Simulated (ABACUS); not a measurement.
# AlGaP2 (P-4m2) in ABACUS: equation of state

How stiff is AlGaP2 in PBE, and what volume does it want? The cell is scaled to several volumes.

All numbers are computed with ABACUS 3.10.1; they aren't measurements. Logs are shortened: lines on timing, memory, paths and dates and some standing lists are left out, and cuts for length are marked.

## 1. The structure

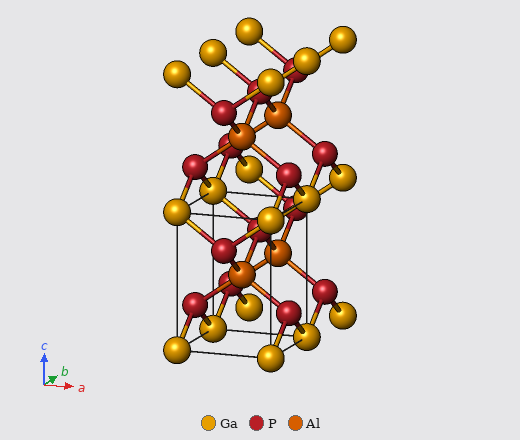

The structure, seen slightly off an axis (gallium amber, phosphorus red, aluminium orange).

The cell comes from a database or a generator and needn't be the stable form of this composition.

## 2. Equation of state, PBE, 19.16 Å³/atom (volume scaled by 0.94)

INPUT reads:

```
INPUT_PARAMETERS
suffix              AlGaP2
calculation         scf
basis_type          pw
pseudo_dir          ./
symmetry            1
dft_functional      pbe
ecutwfc             81
pseudo_rcut         10
nspin               1
nbands              17
ks_solver           dav
smearing_method     fd
smearing_sigma      0.00367493
scf_thr             1e-08
scf_nmax            100
mixing_type         broyden
mixing_beta         0.7
cal_force           1
cal_stress          1
kpar                4
```

STRU reads:

```
ATOMIC_SPECIES
Ga 69.7230 Ga.upf
P 30.9738 P.upf
Al 26.9815 Al.upf

LATTICE_CONSTANT
1.8897261246

LATTICE_VECTORS
3.7865825996 0.0000000000 0.0000000000
0.0000000000 3.7865825996 0.0000000000
0.0000000000 0.0000000000 5.3442376253

ATOMIC_POSITIONS
Direct

Ga
0.0
1
0.0000000000 0.0000000000 0.0000000000 1 1 1

P
0.0
2
0.5000000000 0.0000000000 0.7496088000 1 1 1
0.0000000000 0.5000000000 0.2503912000 1 1 1

Al
0.0
1
0.5000000000 0.5000000000 0.5000000000 1 1 1
```

KPT reads:

```
K_POINTS
0
Gamma
7 7 5 0 0 0
```

Potentials or basis: PseudoDojo NC SR 0.4.1 PBE standard, plane waves.

On the command line:

```
OMP_NUM_THREADS=1 mpirun -np 4 abacus > log
```

running log:

```text
ABACUS v3.10.1

               Atomic-orbital Based Ab-initio Computation at UStc

 ------------------------------------------------------------------------------------

 READING GENERAL INFORMATION
                           global_out_dir = OUT.AlGaP2/
                           global_in_card = INPUT
                               pseudo_dir = ./
                              orbital_dir =
                                    DSIZE = 4
                                    GSIZE = 1

 READING UNITCELL INFORMATION
                                    ntype = 3
                  lattice constant (Bohr) = 1.88973
              lattice constant (Angstrom) = 1

 READING ATOM TYPE 1
                               atom label = Ga
                      L=0, number of zeta = 1
                      L=1, number of zeta = 1
                      L=2, number of zeta = 1
             number of atom for this type = 1

 READING ATOM TYPE 2
                               atom label = P
                      L=0, number of zeta = 1
                      L=1, number of zeta = 1
                      L=2, number of zeta = 1
             number of atom for this type = 2

 READING ATOM TYPE 3
                               atom label = Al
                      L=0, number of zeta = 1
                      L=1, number of zeta = 1
                      L=2, number of zeta = 1
             number of atom for this type = 1

                        TOTAL ATOM NUMBER = 4
DIRECT COORDINATES
    atom                   x                   y                   z     mag                  vx                  vy                  vz
taud_Ga1            0.0000000000        0.0000000000        0.0000000000  0.0000        0.0000000000        0.0000000000        0.0000000000
taud_P1            0.5000000000        0.0000000000        0.7496088000  0.0000        0.0000000000        0.0000000000        0.0000000000
taud_P2            0.0000000000        0.5000000000        0.2503912000  0.0000        0.0000000000        0.0000000000        0.0000000000
taud_Al1            0.5000000000        0.5000000000        0.5000000000  0.0000        0.0000000000        0.0000000000        0.0000000000

                          Volume (Bohr^3) = 517.103
                             Volume (A^3) = 76.6267

 Lattice vectors: (Cartesian coordinate: in unit of a_0)
             +3.78658                  +0                  +0
                   +0            +3.78658                  +0
                   +0                  +0            +5.34424
 Reciprocal vectors: (Cartesian coordinate: in unit of 2 pi/a_0)
             +0.26409                  -0                  +0
                   -0            +0.26409                  -0
                   +0                  -0           +0.187117
 The esolver type has been set to : ksdft_pw

[... 247 lines left out ...]
                                    max q = 1084

 number of pseudo atomic orbitals for Ga is 3
WARNING: norm of atomic wavefunction # 2 of atomic type Ga is 0.999997, renormalized
WARNING: norm of atomic wavefunction # 3 of atomic type Ga is 0.998668, renormalized

 number of pseudo atomic orbitals for P is 2
WARNING: norm of atomic wavefunction # 2 of atomic type P is 0.999977, renormalized

 number of pseudo atomic orbitals for Al is 2
WARNING: norm of atomic wavefunction # 1 of atomic type Al is 0.99999, renormalized
WARNING: norm of atomic wavefunction # 2 of atomic type Al is 0.998797, renormalized

 -------------------------------------------
 SELF-CONSISTENT
 -------------------------------------------
                                 init_chg = atomic

 PW ALGORITHM --------------- ION=   1  ELEC=   1--------------------------------

 Notice: Threshold on eigenvalues was too large.
 hsover_error=0.26 > DRHO=0.176463
 Origin diag ethr = 0.01
 New diag ethr = 0.000678703

 Density error is 0.177808510278
                          Error Threshold = 0.000678703160721
----------------------------------------------------------
     Energy           Rydberg                 eV
----------------------------------------------------------
 E_KohnSham     -185.3906763558      -2522.3695545127
 E_Harris       -186.4375345546      -2536.6127910148
 E_Fermi        0.5348131850         7.2765066817
----------------------------------------------------------
[... 75 lines left out ...]
 Density error is 7.62620378682e-10
                          Error Threshold = 6.29203259265e-11
----------------------------------------------------------
     Energy           Rydberg                 eV
----------------------------------------------------------
 E_KohnSham     -185.4225275797      -2522.8029126459
 E_KS(sigma->0) -185.4225275792      -2522.8029126391
 E_Harris       -185.4224334830      -2522.8016323946
 E_band         -3.0462700264        -41.4466300052
 E_one_elec     -92.0370564795       -1252.2283952697
 E_Hartree      63.6549573095        866.0701253564
 E_xc           -52.4485883844       -713.5996540850
 E_Ewald        -104.5918400242      -1423.0449886340
 E_entropy(-TS) -0.0000000010        -0.0000000136
 E_descf        0.0000000000         0.0000000000
 E_exx          0.0000000000         0.0000000000
 E_Fermi        0.5687950638         7.7388538623
----------------------------------------------------------

 charge density convergence is achieved
 final etot is -2522.8029126 eV
 EFERMI = 7.7388538623 eV

 STATE ENERGY(eV) AND OCCUPATIONS    NSPIN == 1
 1/8 kpoint (Cartesian) = 0.0000 0.0000 0.0000 (6377 pws)
       1       -7.52894     0.00816327
       2       -7.42200     0.00816327
       3       -7.42200     0.00816327
       4       -7.36797     0.00816327
       5       -7.33036     0.00816327
       6       -5.41751     0.00816327
[... 9 lines left out ...]
      16        10.2277    1.96739e-24
[... 82 lines left out ...]
       4       -7.35371      0.0653061
       5       -7.34406      0.0653061
       6       -4.57163      0.0653061
[... 9 lines left out ...]
      16        11.4904    1.69650e-34
      17        12.6936    6.00911e-45

[... levels at 2 further k points ...]

------------------------------------------------------------------------------------------
 TOTAL-FORCE (eV/Angstrom)
------------------------------------------------------------------------------------------
                       Ga1         0.0000000000         0.0000000000         0.0000000000
                        P1         0.0000000000         0.0000000000        -0.0507168178
                        P2         0.0000000000         0.0000000000         0.0507168178
                       Al1         0.0000000000         0.0000000000         0.0000000000
------------------------------------------------------------------------------------------

----------------------------------------------------------------
 TOTAL-STRESS (KBAR)
----------------------------------------------------------------
        82.9797103672         0.0000000000         0.0000000000
         0.0000000000        82.9797103672         0.0000000000
         0.0000000000         0.0000000000        83.0617587727
----------------------------------------------------------------
 TOTAL-PRESSURE: 83.007060 KBAR

 --------------------------------------------
 !FINAL_ETOT_IS -2522.8029126459045983 eV
 --------------------------------------------
```

Run time: 15 s. Hardware: 4 MPI ranks of Intel Xeon Platinum 8488C (Sapphire Rapids), shared host; peak memory 0.56 GiB.

What came out:

| Item | Value |
| --- | --- |
| Free energy | -2522.8029 eV |
| Pressure | 8.3 GPa |
| Largest force | 0.051 eV/Å |
| Band gap on the k mesh | 1.52 eV, indirect (least direct gap 1.57 eV) |

Caveat: there are fewer bands than atomic start orbitals, so a level may be missed at k points of high symmetry; an odd mesh through Γ misses points on the zone boundary, where band edges often lie.

## 3. Equation of state, PBE, 19.56 Å³/atom (volume scaled by 0.96)

INPUT is that of step 2.

STRU, as its differences from that of step 2:

```diff
@@ -9,5 +9,5 @@
 LATTICE_VECTORS
-3.7865825996 0.0000000000 0.0000000000
-0.0000000000 3.7865825996 0.0000000000
-0.0000000000 0.0000000000 5.3442376253
+3.8132495529 0.0000000000 0.0000000000
+0.0000000000 3.8132495529 0.0000000000
+0.0000000000 0.0000000000 5.3818743415
```

KPT is that of step 2.

Potentials or basis: PseudoDojo NC SR 0.4.1 PBE standard, plane waves.

On the command line:

```
OMP_NUM_THREADS=1 mpirun -np 4 abacus > log
```

It took 15 s on 4 MPI ranks of Intel Xeon Platinum 8488C (Sapphire Rapids), shared host; peak memory 0.56 GiB.

The run converged. Its results:

```yaml
Free_energy: -2522.8756 eV
Pressure: 6.0 GPa
Largest_force: 0.056 eV/Å
Band_gap_on_the_k_mesh: 1.56 eV, indirect (least direct gap 1.61 eV)
```

Caveat: there are fewer bands than atomic start orbitals, so a level may be missed at k points of high symmetry; an odd mesh through Γ misses points on the zone boundary, where band edges often lie.

## 4. Equation of state, PBE, 19.97 Å³/atom (volume scaled by 0.98)

INPUT is that of step 3.

STRU, as its differences from that of step 3:

```diff
@@ -9,5 +9,5 @@
 LATTICE_VECTORS
-3.8132495529 0.0000000000 0.0000000000
-0.0000000000 3.8132495529 0.0000000000
-0.0000000000 0.0000000000 5.3818743415
+3.8395486567 0.0000000000 0.0000000000
+0.0000000000 3.8395486567 0.0000000000
+0.0000000000 0.0000000000 5.4189918892
```

KPT is that of step 3.

On the command line:

```
OMP_NUM_THREADS=1 mpirun -np 4 abacus > log
```

Run time: 15 s. Hardware: 4 MPI ranks of Intel Xeon Platinum 8488C (Sapphire Rapids), shared host; peak memory 0.56 GiB.

It converged, with:

```
Free energy            : -2522.9261 eV
Pressure               : 3.9 GPa
Largest force          : 0.061 eV/Å
Band gap on the k mesh : 1.60 eV, indirect (least direct gap 1.65 eV)
```

Caveat: there are fewer bands than atomic start orbitals, so a level may be missed at k points of high symmetry; an odd mesh through Γ misses points on the zone boundary, where band edges often lie.

## 5. Equation of state, PBE, 20.38 Å³/atom

INPUT is that of step 4.

STRU, as its differences from that of step 4:

```diff
@@ -9,5 +9,5 @@
 LATTICE_VECTORS
-3.8395486567 0.0000000000 0.0000000000
-0.0000000000 3.8395486567 0.0000000000
-0.0000000000 0.0000000000 5.4189918892
+3.8654923400 0.0000000000 0.0000000000
+0.0000000000 3.8654923400 0.0000000000
+0.0000000000 0.0000000000 5.4556078100
```

KPT is that of step 4.

On the command line:

```
OMP_NUM_THREADS=1 mpirun -np 4 abacus > log
```

Wall time 15 s (4 MPI ranks of Intel Xeon Platinum 8488C (Sapphire Rapids), shared host); peak memory 0.56 GiB.

The run converged. Its results:

| Property | Result |
| --- | --- |
| Free energy | -2522.9566 eV |
| Pressure | 2.1 GPa |
| Largest force | 0.066 eV/Å |
| Band gap on the k mesh | 1.63 eV, indirect (least direct gap 1.68 eV) |

Caveat: there are fewer bands than atomic start orbitals, so a level may be missed at k points of high symmetry; an odd mesh through Γ misses points on the zone boundary, where band edges often lie.

## 6. Equation of state, PBE, 20.79 Å³/atom (volume scaled by 1.02)

INPUT is that of step 5.

STRU, as its differences from that of step 5:

```diff
@@ -9,5 +9,5 @@
 LATTICE_VECTORS
-3.8654923400 0.0000000000 0.0000000000
-0.0000000000 3.8654923400 0.0000000000
-0.0000000000 0.0000000000 5.4556078100
+3.8910923731 0.0000000000 0.0000000000
+0.0000000000 3.8910923731 0.0000000000
+0.0000000000 0.0000000000 5.4917387160
```

KPT is that of step 5.

Potentials or basis: PseudoDojo NC SR 0.4.1 PBE standard, plane waves.

On the command line:

```
OMP_NUM_THREADS=1 mpirun -np 4 abacus > log
```

It took 15 s on 4 MPI ranks of Intel Xeon Platinum 8488C (Sapphire Rapids), shared host; peak memory 0.56 GiB.

Results (log left out):

```
Free energy            : -2522.9691 eV
Pressure               : 0.4 GPa
Largest force          : 0.072 eV/Å
Band gap on the k mesh : 1.66 eV, indirect (least direct gap 1.72 eV)
```

Caveat: there are fewer bands than atomic start orbitals, so a level may be missed at k points of high symmetry; an odd mesh through Γ misses points on the zone boundary, where band edges often lie.

## 7. Equation of state, PBE, 21.19 Å³/atom (volume scaled by 1.04)

INPUT is that of step 6.

STRU, as its differences from that of step 6:

```diff
@@ -9,5 +9,5 @@
 LATTICE_VECTORS
-3.8910923731 0.0000000000 0.0000000000
-0.0000000000 3.8910923731 0.0000000000
-0.0000000000 0.0000000000 5.4917387160
+3.9163599147 0.0000000000 0.0000000000
+0.0000000000 3.9163599147 0.0000000000
+0.0000000000 0.0000000000 5.5274003563
```

KPT is that of step 6.

On the command line:

```
OMP_NUM_THREADS=1 mpirun -np 4 abacus > log
```

Wall time 16 s (4 MPI ranks of Intel Xeon Platinum 8488C (Sapphire Rapids), shared host); peak memory 0.56 GiB.

Results (log left out):

```yaml
Free_energy: -2522.9653 eV
Pressure: -1.1 GPa
Largest_force: 0.078 eV/Å
Band_gap_on_the_k_mesh: 1.69 eV, indirect (least direct gap 1.75 eV)
```

Caveat: there are fewer bands than atomic start orbitals, so a level may be missed at k points of high symmetry; an odd mesh through Γ misses points on the zone boundary, where band edges often lie.

## 8. Equation of state, PBE, 21.60 Å³/atom (volume scaled by 1.06)

INPUT is that of step 7.

STRU, as its differences from that of step 7:

```diff
@@ -9,5 +9,5 @@
 LATTICE_VECTORS
-3.9163599147 0.0000000000 0.0000000000
-0.0000000000 3.9163599147 0.0000000000
-0.0000000000 0.0000000000 5.5274003563
+3.9413055548 0.0000000000 0.0000000000
+0.0000000000 3.9413055548 0.0000000000
+0.0000000000 0.0000000000 5.5626076772
```

KPT is that of step 7.

On the command line:

```
OMP_NUM_THREADS=1 mpirun -np 4 abacus > log
```

It took 16 s on 4 MPI ranks of Intel Xeon Platinum 8488C (Sapphire Rapids), shared host; peak memory 0.56 GiB.

The run converged. Its results:

```
Free energy            : -2522.9469 eV
Pressure               : -2.5 GPa
Largest force          : 0.083 eV/Å
Band gap on the k mesh : 1.69 eV, direct
```

Caveat: there are fewer bands than atomic start orbitals, so a level may be missed at k points of high symmetry; an odd mesh through Γ misses points on the zone boundary, where band edges often lie.

## 9. Equation of state, PBE

Potentials or basis: PseudoDojo NC SR 0.4.1 PBE standard, plane waves.

This step only gathers the single runs of the series.

What came out:

| Quantity | Value |
| --- | --- |
| Equilibrium volume | 20.89 Å³/atom |
| Bulk modulus at fixed shape and positions | 80 GPa |
| Pressure derivative of the bulk modulus | 4.3 |

Energy against volume, from the lowest point:
| volume (Å³/atom) | energy (meV/atom) |
| --- | --- |
| 19.157 | 41.54 |
| 19.564 | 23.37 |
| 19.972 | 10.74 |
| 20.379 | 3.12 |
| 20.787 | 0.00 |
| 21.195 | 0.95 |
| 21.602 | 5.55 |

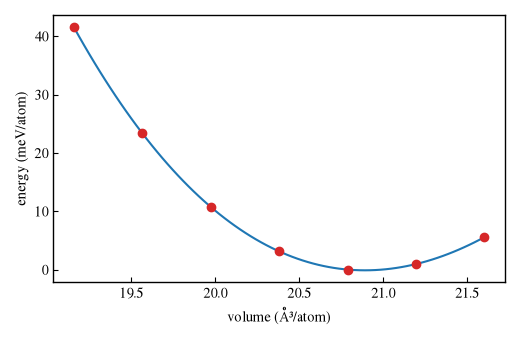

The points and the Birch-Murnaghan fit.

Caveat: the cell was scaled at fixed shape and fractional positions, which overstates the stiffness of a crystal with free parameters, most of all of layers and chains.
